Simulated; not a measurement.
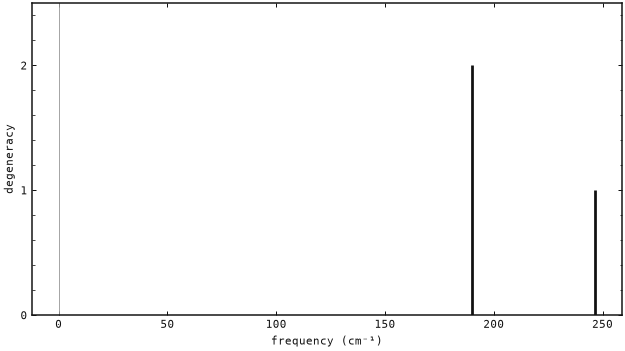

Plotted: zone-centre optical phonon frequencies (the three acoustic modes are left out) for Ru, space group P6_3/mmc (No. 194).

Structure:
```
Ru
1.0
     2.72222    0.00000    0.00000
    -1.36111    2.35751    0.00000
     0.00000    0.00000    4.29731
Ru
2
Direct
  0.33333 0.66667 0.25000
  0.66667 0.33333 0.75000
```

How it was computed, with an electronic-structure code: harmonic phonon frequencies at the zone centre with atoms at rest in the given cell, without the long-range term of polar modes, the three translations left out, imaginary frequencies are negative; plane waves with PAW datasets, Γ-centred k mesh. Level: PBE, no spin polarisation.

- wave cutoff: 420 eV
- k mesh: 18×18×10
- occupations: Fermi–Dirac
- smearing width: 0.15 eV
- pressure: 0 GPa
- phonon method: linear response

Question: Are there unstable modes?

Answer: No frequency is imaginary, so the structure is stable to these displacements (zone-boundary modes weren't tested here).

Question: Where does the highest mode lie?

Answer: The highest mode lies at 246.6 cm⁻¹.

Caveats: metal sensitive to the k mesh.

The PBE phonon run behind this took 26 s of wall time on one thread of AMD EPYC 9R45 (Zen 5), with a peak memory of 1.2 GiB. Command: `dft run input.yaml --threads 1 --pin off --max-ram 3072MiB --backend cpu --events-out ev --progress --plain --runs-dir out`. The host was shared, so the time is rough. The program was a development build.
